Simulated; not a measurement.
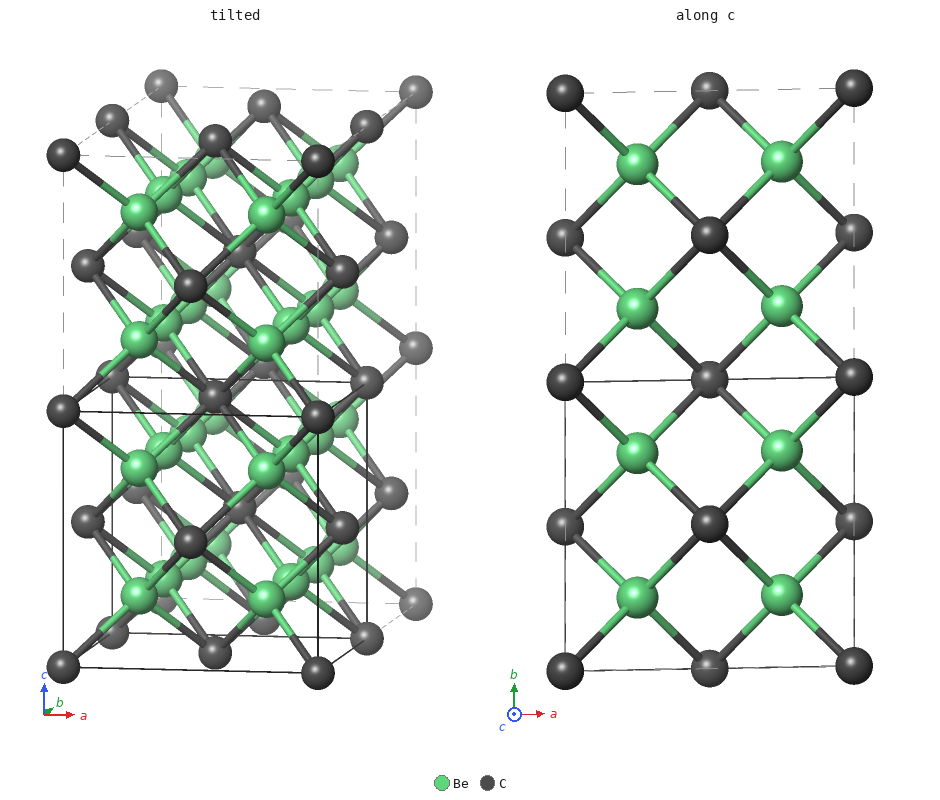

Ball-and-stick representation of a periodic structure, projected slightly off an axis and along the c axis. The solid frame is a single drawn cell (a repeat of the simulation cell) within a 1×2×2 block.

Be2C, a = 4.32 Å, b = 4.32 Å, c = 4.32 Å, α = 90.00°, β = 90.00°, γ = 88.96°.

Setup: unnamed code, DFT, PBE, plane waves, PAW; plane-wave cutoff 420 eV, k-points about 0.25 Å⁻¹ apart, Fermi-Dirac smearing of 0.02 eV, no spin polarisation.

Question: What is the electronic character?

Answer: A semiconductor at this level, with a gap of 1.13 eV, indirect; the smallest direct gap is 3.93 eV.

Question: Which way would the volume go on relaxing?

Answer: The computed pressure is 1.1 GPa (compressed: it would expand). The stress isn't hydrostatic: its largest component is 3.7 GPa in size.

The cell started as a structure listed in the Materials Project. The cell was then strained or its atoms displaced on purpose. It went into a calculation with the program.

Run time: the PBE single point behind this (3 atoms in its input) needed 1.4 s of wall time on 4 threads of Arm Neoverse N1, with a peak memory of 0.31 GiB. The host was shared, so the time is rough. The program was a development build.
